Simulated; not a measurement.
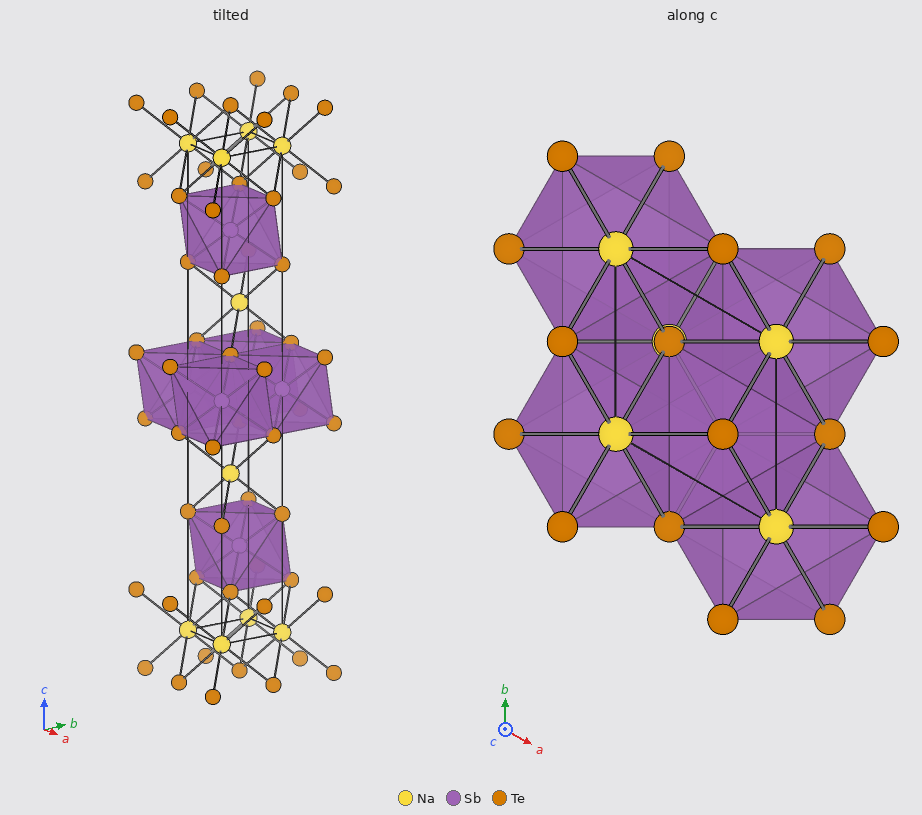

This polyhedral model is shown slightly off an axis and along the c axis. The conventional unit cell is drawn as a box. Some atoms of the next cells are drawn as well.

NaSbTe2, α-NaFeO₂ type, space group R-3m (No. 166), a = 4.430 Å, b = 4.430 Å, c = 22.867 Å, α = 90.00°, β = 90.00°, γ = 120.00°. The structure was taken from a structure listed in the Materials Project. Earlier steps of the study may have refined or changed the cell and positions. A calculation with the program used it as input.

This one geometry was computed with an electronic-structure code (DFT, plane waves, PAW) at four levels of theory: PBEsol, PBE, PBE with spin-orbit coupling and r2SCAN.

Which level gives the highest pressure at this volume, and what does that say about its equilibrium volume?

Highest: PBE (0.0 GPa) and PBE with spin-orbit coupling (0.1 GPa), which points to the largest equilibrium volume. Lowest, with the smallest volume: PBEsol (-1.7 GPa). Levels within 0.5 GPa of each other can't be told apart.

How does the band gap change with the level of theory?

PBE with spin-orbit coupling: a gap of 0.58 eV, indirect; PBEsol: a gap of 0.65 eV, indirect; PBE: a gap of 0.71 eV, indirect; r2SCAN: a gap of 0.96 eV, indirect.

Collect the results in a table.

| level | cutoff (eV) | k-mesh of the run's cell | gap (eV) | pressure (GPa) |
| --- | --- | --- | --- | --- |
| PBEsol | 420 | 9×9×9 | 0.65 | -1.7 |
| PBE | 420 | 9×9×9 | 0.71 | 0.0 |
| PBE with spin-orbit coupling | 420 | 9×9×9 | 0.58 | 0.1 |
| r2SCAN | 500 | 9×9×9 | 0.96 | -0.6 |

Gaps are taken on the k-mesh, the band path or extra points of each run.

Wall times with 4 atoms in the input: PBEsol single point, 1.7 min; PBE single point, 1.7 min; r2SCAN single point, 2.6 min; PBE single point with spin-orbit coupling, 4.5 min. They ran on one thread of Arm Neoverse V2. Launch command: `dft run input.yaml --threads 1 --pin off --max-ram 2560MiB --backend cpu --events-out ev --progress --plain --runs-dir out`. The times give a sense of scale, and aren't a controlled comparison. The hosts were shared, so the times are rough. The program was a development build.
